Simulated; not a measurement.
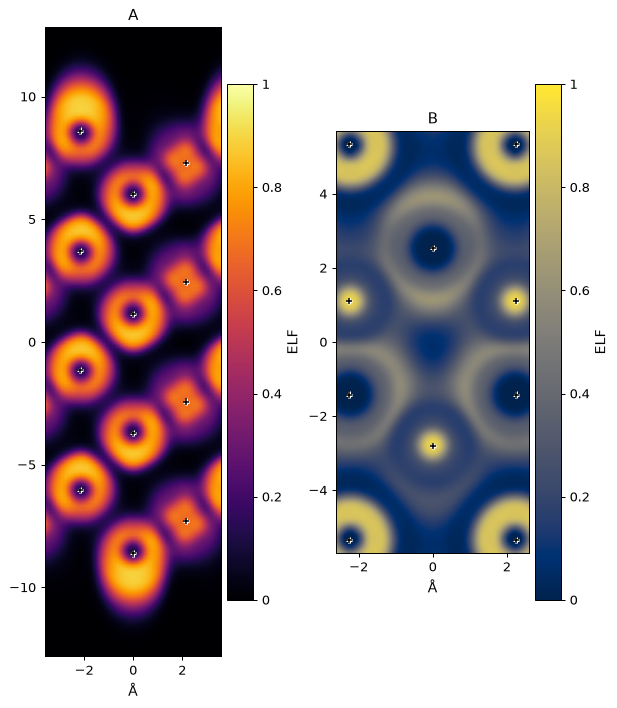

The ELF of 2 systems, each on a plane through atoms (crosses mark nuclei in the plane).

These are results of an electronic-structure code, DFT PBE+D3(BJ), scalar-relativistic, plane waves, PAW, not measurements.

System 1: SrCu2Sb2, the (010) plane of the conventional cell. Space group P4/nmm; a cell that goes back to a database of computed crystals (as listed there, or changed since), not necessarily the ambient phase; computed without spin polarisation.

System 2: PtSe2 (slab), the (110) plane of the calculation cell, a cut from vacuum to vacuum. 

```
CELL_PARAMETERS angstrom
3.75406 0.00000 0.00000
-1.87703 3.25111 0.00000
0.00000 0.00000 60.06134
ATOMIC_POSITIONS crystal
Se 0.66667 0.33333 0.35653
Pt 0.00000 0.00000 0.37836
Se 0.33333 0.66667 0.39963
Se 0.66667 0.33333 0.43807
Pt 0.00000 0.00000 0.45953
Se 0.33333 0.66667 0.48100
Se 0.66667 0.33333 0.51900
Pt 0.00000 0.00000 0.54047
Se 0.33333 0.66667 0.56193
Se 0.66667 0.33333 0.60037
Pt 0.00000 0.00000 0.62164
Se 0.33333 0.66667 0.64347
```

Which map belongs to which system?

Answer. Panel A is system 2, PtSe2: the plane holds Se and Pt. Pt–Se (2.53 Å): the ELF is about 0.50 at the midpoint. Panel B is system 1, SrCu2Sb2: the plane holds Sr, Cu and Sb. Cu–Sb (2.53 Å): the ELF is about 0.50 at the midpoint.

Of two timed runs behind this (inputs of 10 to 12 atoms), the shorter took 12 s of wall time and the longer 2.5 min, on 4 to 8 threads of AMD EPYC 9R45 (Zen 5) or Intel Xeon Platinum 8259CL (Skylake/Cascade Lake). Of these: PBE+D3(BJ) cell relaxation, 2.5 min on 4 threads. The hosts were shared, and the program was a development build.
